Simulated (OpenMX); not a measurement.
**Energy of SiC along an even scaling of the cell**

System: SiC (F-43m, 2 atoms in the cell).
Method: Kohn-Sham DFT of a periodic cell, PBE, OpenMX 2013 PBE set, no spin polarisation (OpenMX 3.8.5).

The 7 runs differ only in the geometry, by an even scaling of the cell at fixed fractional positions. The structure derives from an entry of the Crystallography Open Database.

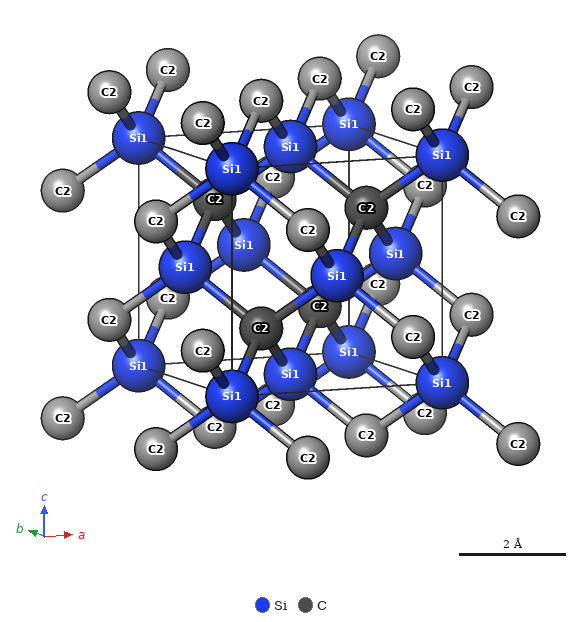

Figure 1. The structure of run 4 (ball-and-stick view of the cell 4 times as large as that of the calculation, set on its symmetry axes, seen slightly off an axis; neighbours outside the cell are drawn fainter; atoms are numbered from 1 in the order of the input). An atom can appear more than once, as a periodic image.

## Input of run 4
```
System.CurrrentDirectory             ./
System.Name                          SiC
DATA.PATH                            ./DFT_DATA13
level.of.stdout                      1
level.of.fileout                     0
Species.Number                       2
<Definition.of.Atomic.Species
  Si  Si7.0-s2p2d1           Si_PBE13
  C   C6.0-s2p2d1            C_PBE13
Definition.of.Atomic.Species>

Atoms.Number                         2
Atoms.SpeciesAndCoordinates.Unit     FRAC
<Atoms.SpeciesAndCoordinates
    1  Si    0.0000000000    0.0000000000    0.0000000000   2.000  2.000
    2  C     0.7500000000    0.7500000000    0.7500000000   2.000  2.000
Atoms.SpeciesAndCoordinates>

Atoms.UnitVectors.Unit               Ang
<Atoms.UnitVectors
     0.0000000000    2.1790000000    2.1790000000
     2.1790000000    0.0000000000    2.1790000000
     2.1790000000    2.1790000000    0.0000000000
Atoms.UnitVectors>

scf.XcType                           GGA-PBE
scf.SpinPolarization                 off
scf.ElectronicTemperature            580.226
scf.energycutoff                     300.0
scf.maxIter                          100
scf.EigenvalueSolver                 band
scf.Kgrid                            11 11 11
scf.Mixing.Type                      rmm-diisk
scf.Init.Mixing.Weight               0.05
scf.Min.Mixing.Weight                0.001
scf.Max.Mixing.Weight                0.3
scf.Mixing.History                   25
scf.Mixing.StartPulay                8
scf.criterion                        1.0e-8
scf.stress.tensor                    on
MD.Type                              nomd
```

Command:
```bash
openmx SiC.dat -nt 1 > SiC.std
```

Run 5 has the same physical settings and fractional positions; its lattice vectors (Å) are:
```
   0.000000    2.193431    2.193431
   2.193431    0.000000    2.193431
   2.193431    2.193431    0.000000
```

## Results, with one run withheld

```csv
run,volume per atom (Å³),"free energy per atom, from the lowest run given (meV)",gap on the mesh (eV)
1,9.725,48.70,1.40
2,9.932,25.78,1.42
3,10.139,10.08,1.45
4,10.346,0.94,1.47
5,10.553,?,?
6,10.760,0.00,1.50
7,10.967,7.15,1.52
```

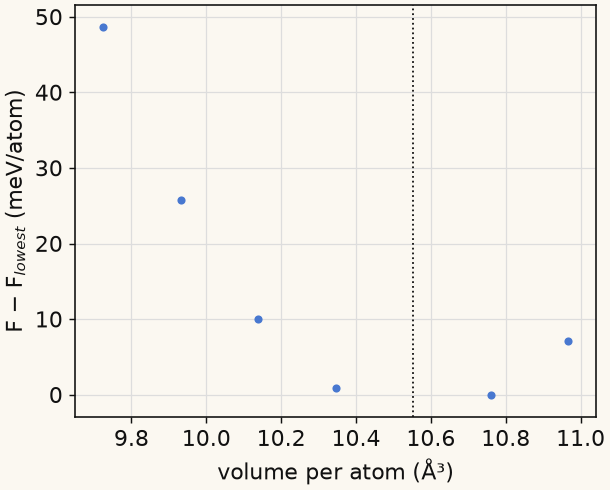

Figure 2. Free energy per atom of the runs given; the dotted line marks run 5.

Fit the runs given and predict run 5.

A cubic polynomial in V^(−2/3) (the Birch–Murnaghan form), fitted to the 6 runs given, misses them by under 0.01 meV per atom. With x = V^(−2/3) − 0.21129 Å⁻², it reads F = 2.5714 + 2651.5 x + 3.641e+05 x² − 1.099e+05 x³ (meV per atom). At run 5 it gives −2.24 meV per atom, and the run itself gives −2.23. The fit has its minimum at 10.568 Å³ per atom, where V d²F/dV² gives 212 GPa: the bulk modulus at this level, since symmetry fixes the shape and the positions. The gap on the mesh goes, without turning, from 1.40 eV in run 1 to 1.52 eV in run 7; run 5 has 1.48 eV. These are gaps of this functional on this mesh, which can miss the band edges; they aren't the measured gap.

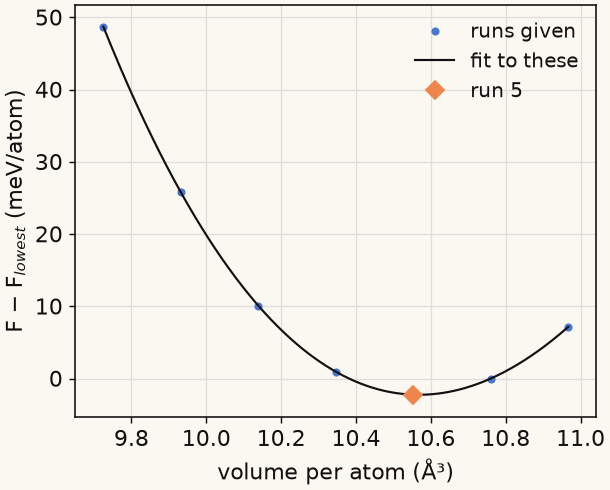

Figure 3. The fit and the withheld run.

## Some lines of the output (run 5)
```
[...]
  Cell_Volume =    142.428980443189 (Bohr^3)
        Total energy (Hartree) at MD = 1
   kloop=0
   kloop=1
   kloop=665
```

Notes: With a small basis of atomic orbitals these values can differ much from converged plane-wave results.

Timing: 7 timed runs behind this (PBE single point; inputs of 2 atoms) took 57 to 66 s of wall time each (median 60 s), on one thread of Arm Neoverse V1. The hosts were shared, so the times are rough.
